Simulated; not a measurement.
**BN: 7 runs along one coordinate**

System: BN (4 atoms in the cell).
Method: DFT PBE, scalar-relativistic, plane waves, PAW, no spin polarisation.

The 7 runs differ only in the geometry, by a strain of the cell at fixed fractional positions. Against run 4, the strain is εxx = η and εzz = η. The structure derives from a Materials Project entry.

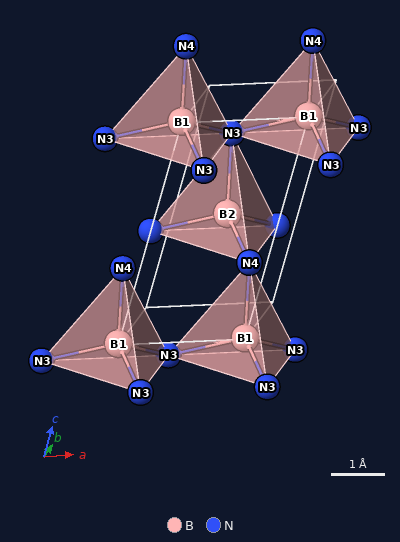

Figure 1. The structure of run 4 (polyhedral view of the cell of the calculation, seen at an oblique angle; polyhedra are completed across the faces of the cell; atoms are numbered from 1 in the order of the input).

**Input of run 4**
```yaml
crystal:
  lattice:
    - [0.0, -1.8123937734, -1.8123937734]
    - [-1.8123937734, 0.0, -1.8123937734]
    - [1.8123937734, 1.8123937734, -3.6247875468]
  atoms:
    - { symbol: B, position: [-0.007996835, 0.0356553883, 0.0] }
    - { symbol: B, position: [0.507996835, 0.4643446117, 0.5] }
    - { symbol: "N", position: [0.3668163164, 0.4114884879, 0.875] }
    - { symbol: "N", position: [0.8831836836, 0.8385115121, 0.375] }
basis:
  ecutwfc: 520.0
kpoints:
  mp_grid: { grid: [6, 6, 6] }
hamiltonian:
  xc: pbe
scf:
  occupations: { method: gaussian, width: 0.05 }
output:
  forces: true
  stress: true
  eigenvalues: true
```

Command:
```bash
dft run input.yaml --threads 1 --pin off --max-ram 2048MiB --backend cpu --events-out ev --progress --plain --runs-dir out
```

Lattice vectors (Å) and fractional positions of run 4:
```
   0.000000   -1.812394   -1.812394
  -1.812394    0.000000   -1.812394
   1.812394    1.812394   -3.624788
B  -0.007997  0.035655 -0.000000
B   0.507997  0.464345  0.500000
N   0.366816  0.411488  0.875000
N   0.883184  0.838512  0.375000
```

Run 2 differs from it as follows:
```diff
-    - [0.0, -1.8123937734, -1.8123937734]
-    - [-1.8123937734, 0.0, -1.8123937734]
-    - [1.8123937734, 1.8123937734, -3.6247875468]
+    - [0.0, -1.8123937734, -1.7640028597]
+    - [-1.7640028597, 0.0, -1.7640028597]
+    - [1.7640028597, 1.8123937734, -3.5280057193]
```

**Results, with one run withheld**

```tsv
run	strain parameter η (%)	free energy per atom, from the lowest run given (meV)	pressure (GPa)	gap on the mesh (eV)
1	−4.0000	58.02	34.88	4.10
2	−2.6700	?	?	?
3	−1.3300	5.41	10.21	4.29
4	0.0000	0.00	−0.21	4.33
5	1.3300	6.97	−9.53	4.15
6	2.6700	25.52	−17.91	3.91
7	4.0000	54.45	−25.32	3.70
```

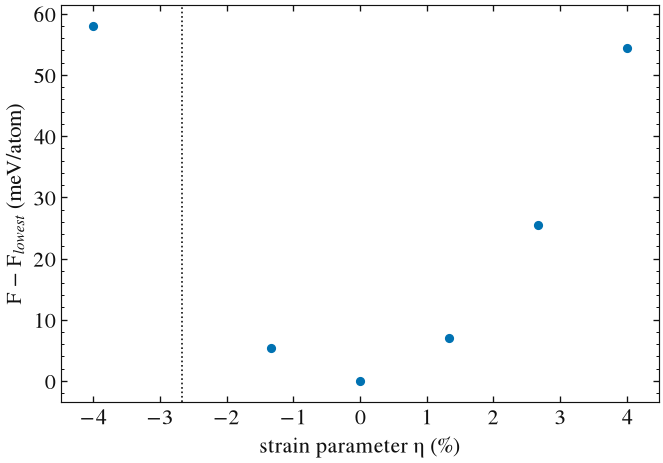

Figure 2. Free energy per atom of the runs given; the dotted line marks run 2.

Fit the runs given and predict run 2.

A cubic polynomial in the coordinate, fitted to the 6 runs given, misses them by at most 0.03 meV per atom. With x = η − 0.4450, it reads F = 0.97813 + 3.7876 x + 3.42 x² − 0.071766 x³ (meV per atom). At run 2 it gives 24.53 meV per atom, and the run itself gives 24.47. The fit has its minimum at η = −0.0994 %. The gap on the mesh lies between 3.70 eV (run 7) and 4.33 eV (run 4); run 2 has 4.20 eV. These are gaps of this functional on this mesh, which can miss the band edges; they aren't the measured gap.

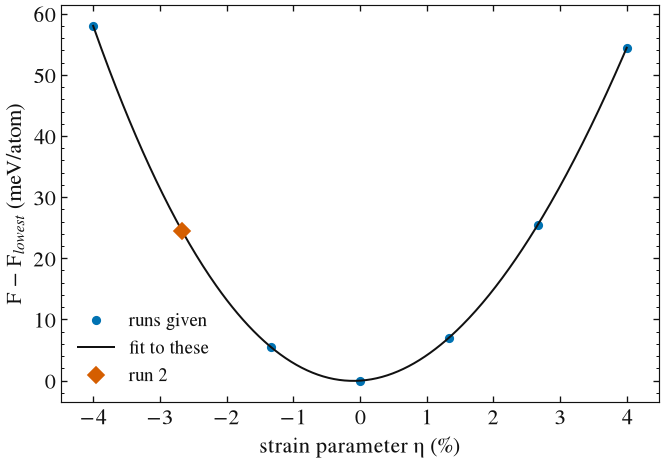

Figure 3. The fit and the withheld run.

**Output, shortened to warnings, some set-up lines, iterations and results (run 2)**
```
Basis set: ecut = 520 eV, 621 PW (Γ), exchange–correlation on 40×40×72 points (8 copies of the dense FFT grid, shifted against one another)
Symmetry: 1 space group operations
k-points: 112 of 216 (time reversal used)
Initial density: superposition of atomic densities (neutral atoms: chi_scale 0, normalization atom), corrected by the library's trained network
[...]
SCF iter   1: F=—  HF=-1084.311859 eV  |F-HF|=—  |Δ(HF+E_count)|=         —  Δρ=2.51e-3  dr2=4.01e-4  ethr=1.77e-3  ⟨swp⟩=5.8  Hψ=7442  notcnv=0
SCF iter   2: F=—  HF=-1084.312540 eV  |F-HF|=—  |Δ(HF+E_count)|=   6.81e-4  Δρ=1.26e-3  dr2=9.50e-5  ethr=2.51e-6  ⟨swp⟩=2.0  Hψ=3096  notcnv=0
SCF iter   3: F=—  HF=-1084.312783 eV  |F-HF|=—  |Δ(HF+E_count)|=   2.43e-4  Δρ=1.55e-4  dr2=3.10e-6  ethr=5.94e-7  ⟨swp⟩=2.2  Hψ=2142  notcnv=0
SCF iter   4: F=—  HF=-1084.312784 eV  |F-HF|=—  |Δ(HF+E_count)|=   1.17e-6  Δρ=7.35e-5  dr2=1.01e-6  ethr=1.94e-8  ⟨swp⟩=2.0  Hψ=2240  notcnv=0
SCF iter   5: F=-1084.312784 eV  HF=-1084.312784 eV  |F-HF|=1.97e-8  |Δ(HF+E_count)|=   2.07e-7  Δρ=2.24e-5  dr2=3.40e-8  ethr=6.32e-9  ⟨swp⟩=2.1  Hψ=1994  notcnv=0
SCF iter   6: F=-1084.312784 eV  HF=-1084.312784 eV  |F-HF|=1.43e-8  |Δ(HF+E_count)|=   3.23e-8  Δρ=1.07e-5  dr2=1.99e-8  ethr=2.13e-10  ⟨swp⟩=2.0  Hψ=4927  notcnv=0
SCF 1 converged in 6 iterations: F = -1084.312784 eV  dr2 = 1.99e-8
SCF converged after 6 iterations
Free energy (F): -1084.312784 eV
Harris-Foulkes:  -1084.312784 eV  (|F-HF|=1.43e-8)
Internal energy: -1084.312784 eV  (E = F + TS)
E sigma→0 (E₀):  -1084.312784 eV
Fermi energy:    14.170661 eV
--- Per-component energies (eV) ---
  E_band       = 61.634752
  E_kinetic    = 376.306674
  E_local      = -340.225362  (includes V_loc(G=0)·N_el)
  E_nonlocal   = 114.231740
  E_hartree    = 95.471086
  E_xc         = -188.127309
  E_vxc        = -234.084565  (∫ρ·V_xc dr)
  E_paw        = -413.494313  (= ΣΔE_a)
  E_vpaw       = -45.534512  (= ΣTr[D̂ρ^β])
  E_aug_tail   = 0.000021  (compensation charges beyond the density's cutoff)
  E_ewald      = -728.475322
  E_smearing   = -0.000000  (= −TS)
  E_closure    = 0.000000  (closes the sum)
  Σ components = -1084.312784   (vs F -1084.312784, Δ=0.00e0)
--- Forces (eV/Å), atoms counted from 1 ---
  atom   1  B      0.58040734    -0.12117667     0.43799245
  atom   2  B     -0.57002371     0.15716185    -0.46294668
  atom   3  N      0.76821352    -0.21131575     0.60120668
  atom   4  N     -0.77859865     0.17532760    -0.57625322
  max |Σ_I F_I| component: 2.97e-6 eV/Å
--- Stress (GPa, compression-positive) ---
       26.457187       0.292755      -0.465480
        0.292763      11.570105      -0.103704
       -0.465483      -0.103698      27.725319
  P = ⅓ Tr σ = 21.9175 GPa (219.175 kbar)
```

Timing: 7 timed runs behind this (PBE single point; inputs of 4 atoms) took 3.6 to 4.3 s of wall time each (median 4 s), on one thread of Arm Neoverse V1. The hosts were shared, and the program was a development build.
